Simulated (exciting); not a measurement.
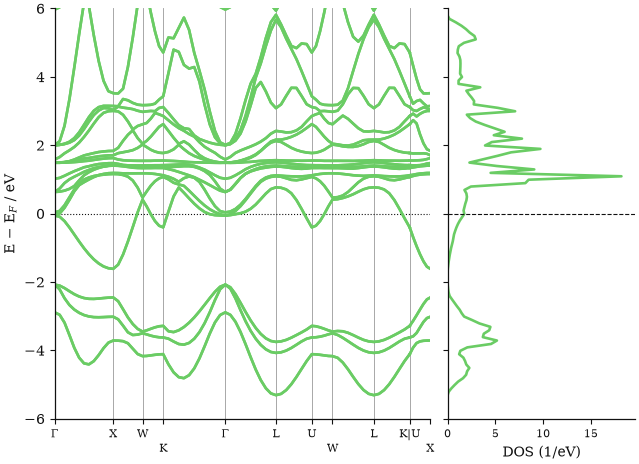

Band structure and density of states. Energies are counted from the Fermi level.

Q: Which Bravais lattice do the labels of the path belong to?

A: A face-centred cubic lattice: the path Γ–X–W–K–Γ–L–U–W–L–K|U–X runs through the special points of its Brillouin zone.

Calculation on rocksalt LaTe, space group Fm-3m (No. 225), 2 atoms in the primitive cell; cubic a = 6.436 Å.

Computed with exciting sodium: PBE, all-electron LAPW+lo, shipped species files, valence relativity iora*, spin-orbit coupling, no magnetisation, 5×5×5 k mesh, Fermi-Dirac smearing of 0.05 eV.

Q: Metal, semiconductor or insulator?

A: A metal: bands cross the Fermi level along this path.

Q: What is the density of states at the Fermi level?

A: The density of states at the Fermi level is about 1.6 per eV and cell (mean within 0.25 eV), or 0.8 per atom.

The k mesh is thin for a metal, so its Fermi level is uncertain by some hundredths of an eV. The k mesh is thin for a density of states, so fine features aren't converged. Bands are joined in order of energy, so crossings between the computed points show as kinks or gaps.

The PBE band structure with spin-orbit coupling behind this (2 atoms in its input) took 2.9 min on one thread of Arm Neoverse V2. Launch command: `OMP_NUM_THREADS=1 exciting_smp`. The host was shared with other jobs.
